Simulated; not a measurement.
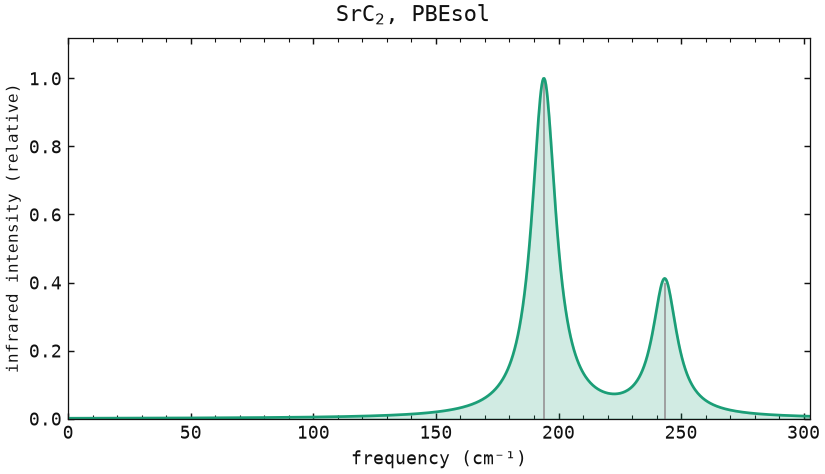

Method: perturbation theory at the zone centre of a relaxed insulator, optical modes (intensities summed over a level), dielectric tensors and Born charges, a negative frequency is imaginary, spin-unpolarised plane waves. Level: PBEsol.

```json
{"setting": "periodic directions", "value": "3"}
{"setting": "potentials", "value": "PAW"}
{"setting": "wave cutoff", "value": "420 eV"}
{"setting": "k mesh", "value": "8×8×8"}
```

Starting cell:
```yaml
crystal:
  lattice:
    - [-2.02499, 2.02499, 3.37227]
    - [2.02499, -2.02499, 3.37227]
    - [2.02499, 2.02499, -3.37227]
  atoms:
    - { symbol: Sr, position: [0.00000, 0.00000, 0.00000] }
    - { symbol: C, position: [0.40659, 0.40659, 0.00000] }
    - { symbol: C, position: [0.59341, 0.59341, 0.00000] }
```

**Figure.** Infrared spectrum of the zone-centre phonons for SrC₂, space group I4/mmm (No. 139). Lines are broadened by Lorentzians of 12 cm⁻¹ full width; the spectrum is scaled to its strongest line. These are zero-field (TO) frequencies; inactive modes don't show.

The strongest infrared line is at 194.0 cm⁻¹, followed by 243.3 (40 % of it).

Input of the run:
```
crystal:
  lattice:
    - [-2.0249855849, 2.0249855849, 3.3722738267]
    - [2.0249855849, -2.0249855849, 3.3722738267]
    - [2.0249855849, 2.0249855849, -3.3722738267]
  atoms:
    - { symbol: Sr, position: [0.0, 0.0, 0.0] }
    - { symbol: C, position: [0.4065872397, 0.4065872397, 0.0] }
    - { symbol: C, position: [0.5934127603, 0.5934127603, 0.0] }
kpoints:
  mp_grid: { grid: [8, 8, 8] }
hamiltonian:
  xc: pbesol
scf:
  occupations: { method: fixed }
phonons:
  method: dfpt
  dielectric: true
  qpoints: [[0, 0, 0]]
  rigid_motions: translations
```

Run as:
```bash
dft run input.yaml --threads 2 --pin off --max-ram 2211MiB --backend cpu --events-out ev --progress --plain --runs-dir out
```

Cost: the PBEsol phonon run behind this needed 92 s of wall time on 2 threads of Arm Neoverse N1, with a peak memory of 0.73 GiB. The host was shared with other jobs. The program was a development build.
